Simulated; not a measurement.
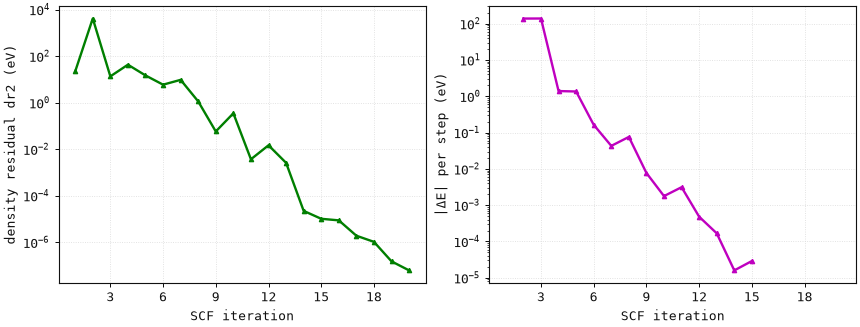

Plot: SCF iterations of a calculation: density residual dr2, step-to-step change of the Harris–Foulkes energy. SiC (P3m1, 8 atoms in the cell); the program, DFT r2SCAN, scalar-relativistic, plane waves, PAW; cutoff 500 eV, 8×8×3 k-mesh, Gaussian smearing of 0.05 eV. Energy differences below 3 × 10⁻⁶ eV aren't drawn. The starting density is a sum of atomic densities corrected by a trained network.

It converged, after 20 iterations. The residual falls unevenly and jumps up by a factor of two or more 4 times on the way down, most sharply at step 2 (by a factor of about 200). The residual starts near 20 and ends near 6 × 10⁻⁸ eV.

Time and hardware: the r2SCAN single point behind this (8 atoms in its input) took 13 s (wall time) on 2 threads of Arm Neoverse V2, with a peak memory of 0.61 GiB. The host was shared, and the program was a development build.
